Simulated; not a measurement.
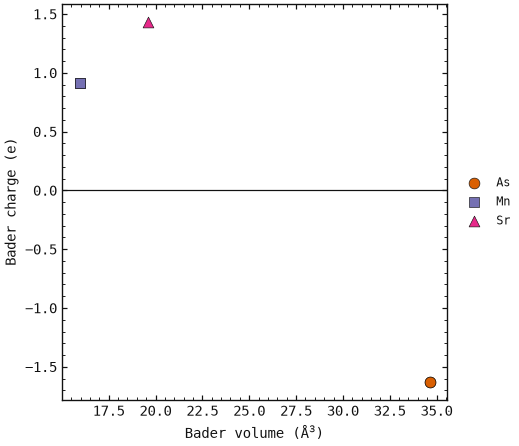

Bader charges of the atoms (positive: electrons lost), against the volumes of their basins.

The material is SrMn₂As₂, space group P-3m1 (No. 164), 5 atoms in the cell; a = 4.35 Å, b = 4.35 Å, c = 7.36 Å, α = 90.00°, β = 90.00°, γ = 120.00°.

Method: DFT r2SCAN, scalar-relativistic, plane waves, PAW, spin-polarised, 12×12×6 k mesh, 500 eV cutoff, Gaussian smearing of 0.1 eV.

Which way does charge flow, and how much?

Answer. The Bader charges are Sr +1.43 e, Mn +0.91 e and As −1.63 e. Summed over the cell, Mn gives up most (1.8 e) and As takes most (3.3 e).

Which atoms take the most room?

Answer. As has the largest basins, 34.6 Å³ on average, and Mn the smallest, 16.0 Å³.

The run may have settled in a state above the lowest, so this need not be the ground state. A lower state was found for this cell.

Timing: the run behind this (5 atoms in its input, 3 SCF iterations) took 4.4 min of wall time on 2 threads of virtual AMD Turin (Zen 5), with a peak memory of 2 GiB. The host was shared with other jobs. The program was a development build.
